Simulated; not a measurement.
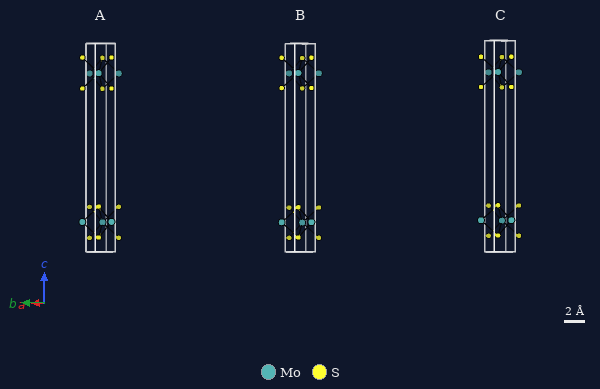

3 geometries from one relaxation of a crystal of MoS2 (set up in P-3m1), in shuffled order. The picture is a ball-and-stick view of the cell of the calculation, seen from a free direction.

The run lets cell and atoms move.

These are results of Kohn-Sham DFT of a periodic cell, LDA, built-in PAW, not measurements. Settings: plane-wave cutoff 420 eV; k-point mesh 10 × 10 × 2; occupations fermi-dirac; smearing width 0.05 eV; no spin polarisation; cell and atoms relaxed; force threshold 0.01 eV/Å; at most 40 steps.

Q: Put them in the order of the run, from the start to the converged end.

A: C, A, B. They are steps 0, 1, 5, at +19.4 meV per atom, +13.7 meV per atom relative to the last. The largest moves relative to the cell, 0.19 Å, are those of S atoms. Largest moves by element: S 0.19 Å, Mo 0.16 Å. The volume changes by −5.3 %, with a = b 3.185 → 3.121 Å (−2.0 %), c 21.671 → 21.363 Å (−1.4 %). Some distances before and after: Mo–S 2.405 → 2.378 Å. The space group stays P-3m1 (No. 164). After 4 accepted moves (5 points after the start) the energy has fallen by 19.4 meV per atom. The largest force component goes from 0.38 to 0.0016 eV/Å. The pressure goes from −3.30 to −0.01 GPa. The SCF was repeated once at an unchanged geometry on a basis and grid sized afresh for the cell, which shifted the energy by 0.1 meV per atom at most.

Limits of the set-up: without a dispersion correction the spacing of layers or molecules that only dispersion holds together is unreliable.

Timing: a run of the LDA cell relaxation behind this (6 atoms in its input) needed 68 s of wall time on 2 threads of Arm Neoverse N1, with a peak memory of 0.49 GiB. Launch command: `dft run input.yaml --threads 2 --pin off --max-ram 5632MiB --backend cpu --events-out ev --progress --plain --runs-dir out`. The host was shared, so the time is rough. The program was a development build.
